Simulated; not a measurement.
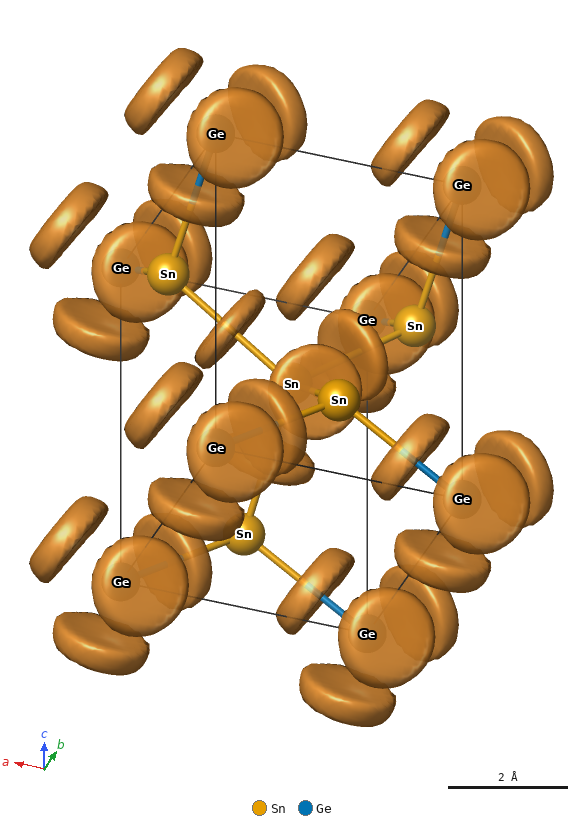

*Sn₃Ge. Isosurface of the electron localisation function at 0.55 (orange), seen at an oblique angle. Only the valence region is drawn (cores and ρ < 0.01 e/Å³ removed). Sticks mark near contacts.*

Space group P-4m2; a cell that goes back to a database of computed crystals (as listed there, or changed since), not necessarily the ambient phase.

The calculation used DFT PBEsol, scalar-relativistic, plane waves, PAW.

Core electrons are frozen (PAW), and the valence fields are smoothed inside the atomic spheres.

Q: Describe the localisation domains.

A: At this value the surface marks out four regions between bonded Ge–Sn atoms and four regions between bonded Sn–Sn atoms, counted in one cell of 4 atoms. Any copies at cell faces, edges or corners count once. Along the contacts the grid gives the following. Sn–Ge (2.69 Å): the ELF peaks at about 0.70 between the atoms. Sn–Sn (2.80 Å): the ELF peaks at about 0.65 between the atoms.

Q: Metal or insulator at this level of theory?

A: It is metallic or semimetallic at this level of theory: no gap opens.

Time and hardware: the PBEsol cell relaxation behind this (4 atoms in its input) needed 5.2 min (wall time) on one thread of Arm Neoverse V1, with a peak memory of 0.6 GiB. The host was shared with other jobs. The program was a development build.
